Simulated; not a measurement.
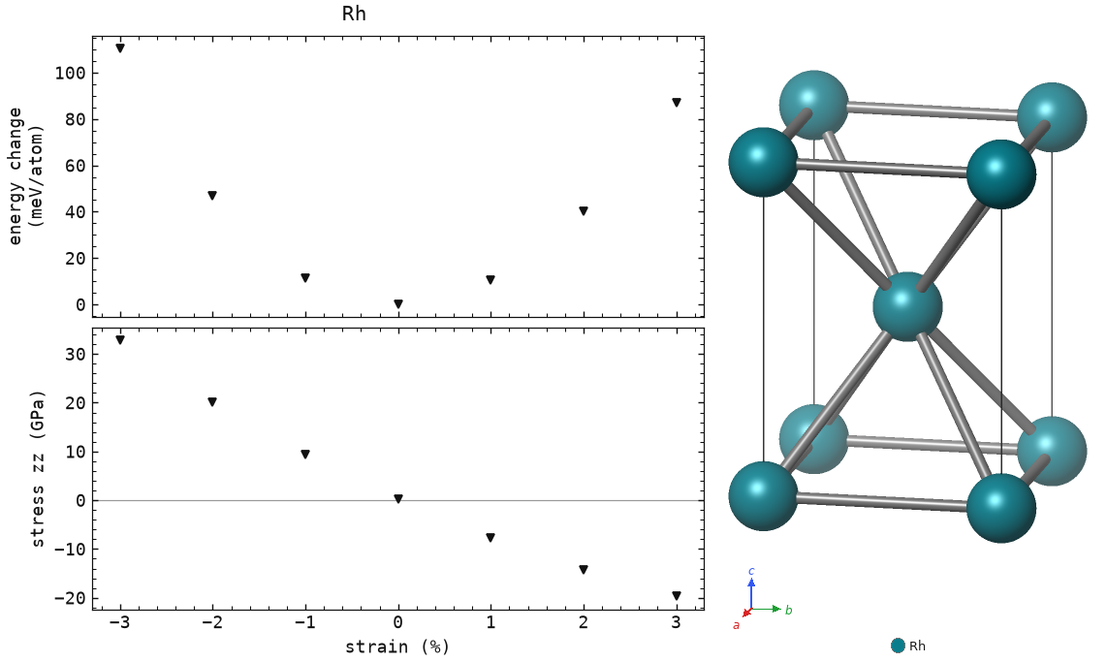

Computed with an electronic-structure code: energy, stress and cell of a relaxed crystal along a series of strains, atoms and what the cell freedom names relaxed within the symmetry; stress is positive in compression; plane waves with PAW datasets, Γ-centred k mesh; energies extrapolated to zero smearing. Level: r2SCAN, no spin polarisation.

wave cutoff 500 eV; k mesh 20×20×14; occupations Gaussian; smearing width 0.1 eV; strain kind isotropic; cell freedom cell held, all vectors scaled.

Cell as given: a = 2.687 Å, b = 2.687 Å, c = 3.800 Å, α = 90.00°, β = 90.00°, γ = 90.00°; 2 atoms.

Figure. Energy change and stress zz against strain for Rh, space group Fm-3m (No. 225). The cell is drawn beside the plot.

The energy rises on both sides of the starting structure, which is therefore the lowest of these points. The energy change is 111 meV/atom at strain −3 % and 87 meV/atom at 3 %; the lowest computed point is at strain 0 % (0 meV/atom). The stress zz falls from 32.79 GPa at strain −3 % to −19.73 GPa at 3 %, and changes sign near 0 %. The solid is metallic at every point.

Caveats: given cell holds a small stress on this mesh.

Timing: 7 timed runs behind this (r2SCAN single point; inputs of 2 atoms) needed 29 to 44 s of wall time each (median 32 s), on one thread of Arm Neoverse V1. Launch command: `dft run input.yaml --threads 1 --pin off --max-ram 2560MiB --backend cpu --events-out ev --progress --plain --runs-dir out`. The hosts were shared with other jobs. The program was a development build.
